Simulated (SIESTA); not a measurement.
## Energy of Pb along an even scaling of the cell

System: Pb (Fd-3m, 2 atoms in the cell).
Method: Kohn-Sham DFT of a periodic cell, LDA, PseudoDojo 0.4 standard, converted to PSML, no spin polarisation (SIESTA 5.4.2).

The 7 runs differ only in the geometry, by an even scaling of the cell at fixed fractional positions. The structure derives from a Materials Project entry.

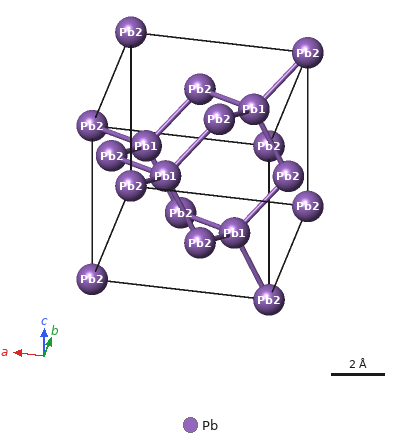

Figure 1. The structure of run 4 (ball-and-stick view of the cell 4 times as large as that of the calculation, set on its symmetry axes, seen at an oblique angle; atoms are numbered from 1 in the order of the input). An atom can appear more than once, as a periodic image.

## Input of run 4
```
SystemName                      Pb
SystemLabel                     Pb
NumberOfSpecies                 1
NumberOfAtoms                   2
%block ChemicalSpeciesLabel
  1  82 Pb
%endblock ChemicalSpeciesLabel

LatticeConstant                 1.0 Ang
%block LatticeVectors
     0.0000000000     3.4390000555     3.4390000555
     3.4390000555     0.0000000000     3.4390000555
     3.4390000555     3.4390000555     0.0000000000
%endblock LatticeVectors
AtomicCoordinatesFormat         Fractional
%block AtomicCoordinatesAndAtomicSpecies
     0.2500000000     0.2500000000     0.2500000000  1  Pb
     0.0000000000     0.0000000000     0.0000000000  1  Pb
%endblock AtomicCoordinatesAndAtomicSpecies

%block kgrid.MonkhorstPack
    7   0   0  0.0
    0   7   0  0.0
    0   0   7  0.0
%endblock kgrid.MonkhorstPack
XC.Functional                   LDA
XC.Authors                      PW92
PAO.BasisSize                   DZP
PAO.EnergyShift                 0.003 Ry
Mesh.Cutoff                     500 Ry
OccupationFunction              FD
ElectronicTemperature           0.05 eV
MaxSCFIterations                120
SCF.MustConverge                false
SCF.Mixer.Method                Pulay
SCF.Mixer.Weight                0.25
SCF.Mixer.History               8
SCF.DM.Tolerance                5.0e-05
SCF.H.Tolerance                 1.0e-03 eV
WriteForces                     true
Charge.Mulliken                 end
%block PAO.Basis
  Pb 4
  n=6 0 2
    6.142 0.000
  n=6 1 2
    8.773 0.000
  n=5 2 2
    4.164 0.000
  n=6 2 1
    8.773
%endblock PAO.Basis
```

Command:
```bash
siesta < Pb.fdf > Pb.out 2>&1
```

Run 3 differs from it as follows:
```diff
-     0.0000000000     3.4390000555     3.4390000555
-     3.4390000555     0.0000000000     3.4390000555
-     3.4390000555     3.4390000555     0.0000000000
+     0.0000000000     3.4159188228     3.4159188228
+     3.4159188228     0.0000000000     3.4159188228
+     3.4159188228     3.4159188228     0.0000000000
```

## Results, with one run withheld

```tsv
run	volume per atom (Å³)	free energy per atom, from the lowest run given (meV)	pressure (GPa)
1	38.232	10.72	1.96
2	39.045	3.13	1.07
3	39.859	?	?
4	40.672	0.00	−0.39
5	41.486	3.61	−1.00
6	42.299	10.09	−1.54
7	43.112	19.14	−2.00
```

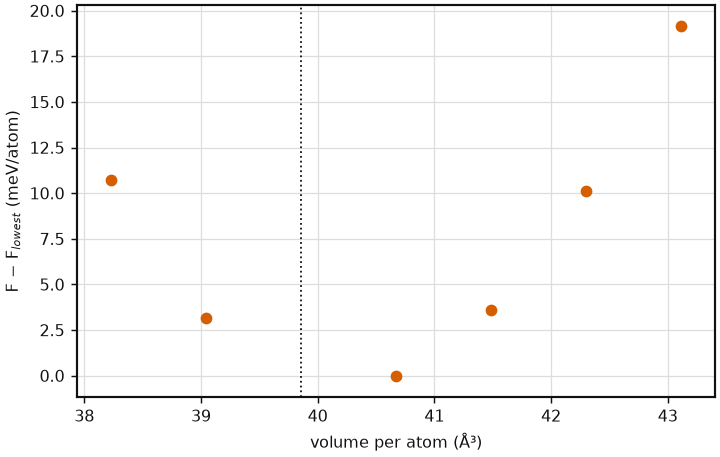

Figure 2. Free energy per atom of the runs given; the dotted line marks run 3.

Fit the runs given and predict run 3.

A cubic polynomial in V^(−2/3) (the Birch–Murnaghan form), fitted to the 6 runs given, misses them by at most 0.01 meV per atom. With x = V^(−2/3) − 0.08445 Å⁻², it reads F = 0.21335 − 2057.5 x + 1.3139e+06 x² + 8.1912e+06 x³ (meV per atom). At run 3 it gives −0.29 meV per atom, and the run itself gives −0.29. The slope of the fit gives a pressure −dF/dV of 0.29 GPa there, and the run prints 0.29 GPa. The fit has its minimum at 40.191 Å³ per atom, where V d²F/dV² gives 34.3 GPa: the bulk modulus at this level, since symmetry fixes the shape and the positions.

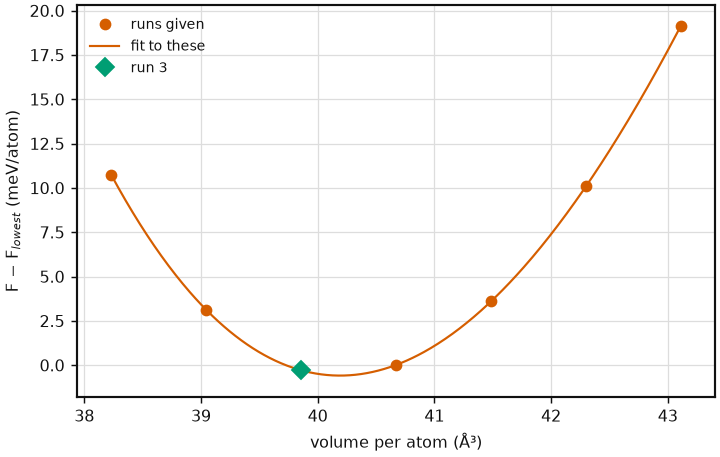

Figure 3. The fit and the withheld run.

## Some lines of the output (run 3)
```
[...]
outcell: Cell volume (Ang**3)        :     79.7173
stepf: Fermi-Dirac step function
siesta: Etot    =     -3822.482706
siesta: FreeEng =     -3822.488800
        iscf     Eharris(eV)        E_KS(eV)     FreeEng(eV)     dDmax    Ef(eV) dHmax(eV)
siesta: E_KS(eV) =            -3822.5870
siesta: E_KS - E_eggbox =     -3822.5870
siesta: Etot    =     -3822.586977
siesta: FreeEng =     -3822.593086
siesta:         Fermi =      -4.426922
siesta: Cell volume =         79.717307 Ang**3
    Orbital volume contribution        =           3.048427 eV
```

Notes: Points of doubt noted for this run: mulliken charges of long orbitals. Spin–orbit coupling is left out, which matters for Pb. With a small basis of atomic orbitals these values can differ much from converged plane-wave results.

Timing: 7 timed runs behind this (LDA single point; inputs of 2 atoms) took 26 to 31 s of wall time each (median 27 s), on one thread of Arm Neoverse V1. Launch command of the longest: `siesta Pb.fdf > Pb.out 2>&1`. The hosts were shared with other jobs.
